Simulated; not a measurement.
YPt3: several calculations on one system

### A change

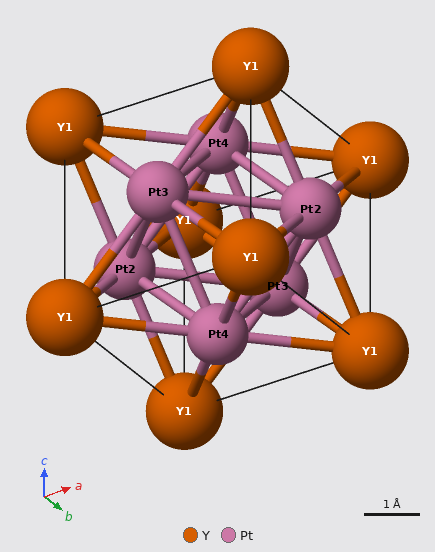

The starting point is a symmetric starting cell of YPt3. Style: ball-and-stick. Shown: the cell of the calculation, from a free direction.

The calculation used DFT PBE, scalar-relativistic, plane waves, PAW. Set-up: plane-wave cutoff 420 eV; k-point mesh 10 × 10 × 10; occupations gaussian; smearing width 0.1 eV; no spin polarisation.

The variant: All lengths are scaled by −3.7 % (volume −10.8 %), the atoms keeping their fractional coordinates. No relaxation follows. The starting cell wasn't computed here and needn't be at equilibrium, so the pressure needn't be due to the change alone.

Q: What is the effect?

A: Some distances before and after: Pt–Y 2.882 → 2.775 Å, Pt–Pt 2.882 → 2.775 Å. The space group stays Pm-3m (No. 221). The pressure is 36.4 GPa (not all of it need come from the change, since the unchanged cell can be under pressure at this level too). All forces vanish by symmetry.

The changed structure in the same view:

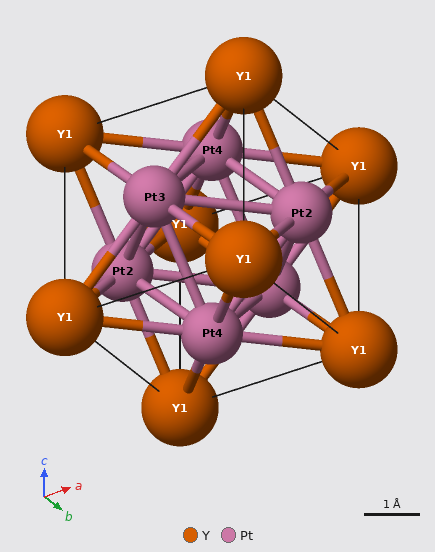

### A change

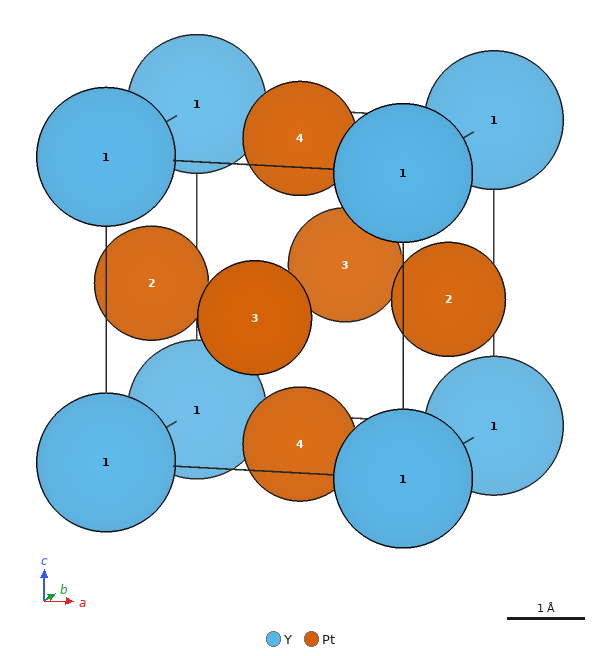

This is a symmetric starting cell of YPt$_{3}$. The picture is a spheres-only view of the cell of the calculation, seen slightly off an axis.

Level of theory: DFT PBE, scalar-relativistic, plane waves, PAW. (plane-wave cutoff 420 eV; k-point mesh 10 × 10 × 10; occupations gaussian; smearing width 0.1 eV; no spin polarisation)

Now this is done to it. All lengths are scaled by −0.7 % (volume −2.1 %), the atoms keeping their fractional coordinates. No relaxation follows. The starting cell wasn't computed here and needn't be at equilibrium, so the pressure needn't be due to the change alone.

Input file:
```yaml
crystal:
  lattice:
    - [4.04675208, 0.0, 0.0]
    - [0.0, 4.04675208, 0.0]
    - [0.0, 0.0, 4.04675208]
  atoms:
    - { symbol: "Y", position: [0.0, 0.0, 0.0] }
    - { symbol: Pt, position: [0.0, 0.5, 0.5] }
    - { symbol: Pt, position: [0.5, 0.0, 0.5] }
    - { symbol: Pt, position: [0.5, 0.5, 0.0] }
basis:
  ecutwfc: 420
kpoints:
  mp_grid: { grid: [10, 10, 10] }
hamiltonian:
  xc: pbe
scf:
  occupations: { method: gaussian, width: 0.1 }
output:
  forces: true
  stress: true
  eigenvalues: true
  populations: true
```

Launched with:
```bash
dft run input.yaml --threads 1 --pin off --max-ram 1331MiB --backend cpu --events-out ev --progress --plain --runs-dir out
```

Q: What is the effect?

A: Near-neighbour distances before and after: Pt–Y 2.882 → 2.861 Å, Pt–Pt 2.882 → 2.861 Å. The space group stays Pm-3m (No. 221). The pressure is 10.8 GPa (not all of it need come from the change, since the unchanged cell can be under pressure at this level too). All forces vanish by symmetry.

### Distortion

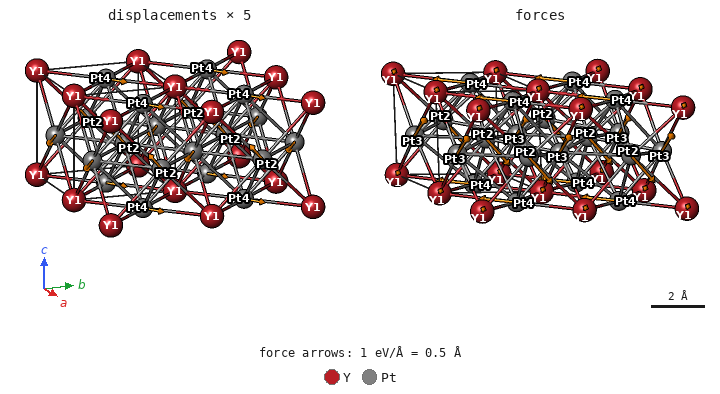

Left: a symmetric starting cell of YPt3, with orange arrows for the displacements applied to it (without the part that the change of the cell carries along). Right: the displaced structure with the computed forces. Besides, the cell is strained by −13.0 % along [1 −1 −1] and +5.0 % across it (volume −4.0 %). A ball-and-stick model of the cell of the calculation, repeated 2 × 2 × 1 with one cell outlined, seen slightly off an axis.

Method: DFT PBE, scalar-relativistic, plane waves, PAW. Settings: plane-wave cutoff 420 eV; k-point mesh 9 × 9 × 9; occupations gaussian; smearing width 0.1 eV; no spin polarisation.

**Describe the distortion and the response.**

Atoms are displaced by up to 0.18 Å (root mean square over those that move 0.16 Å) relative to the cell: Pt2 0.18 Å roughly along [0 −1 1], Y1 0.01 Å along [1 −1 −1]. No relaxation follows. The starting cell wasn't computed here and needn't be at equilibrium, so the pressure needn't be due to the change alone. The pressure is 31.5 GPa (not all of it need come from the change, since the unchanged cell can be under pressure at this level too). The principal stresses (compression positive) are 58.8 GPa along [1 −1 −1] and 17.9 GPa across it. The largest forces, 3.1 eV/Å, act on Pt2, Pt3 and Pt4; on Pt2 it points along [0 1 −1]. The forces point straight back along the displacements (cosine −0.99). Among the bonded contacts that change: Pt–Pt 2.882 → 2.501 to 3.080 Å, Pt–Y 2.882 → 2.676 to 3.208 Å. The space group (tolerance 0.01 Å) goes from Pm-3m (No. 221) to R3 (No. 146).

Cost: 3 timed runs behind this (PBE single point; inputs of 4 atoms) took 2.2 to 8.5 s of wall time each, on one thread (processor not recorded). The program was a development build.
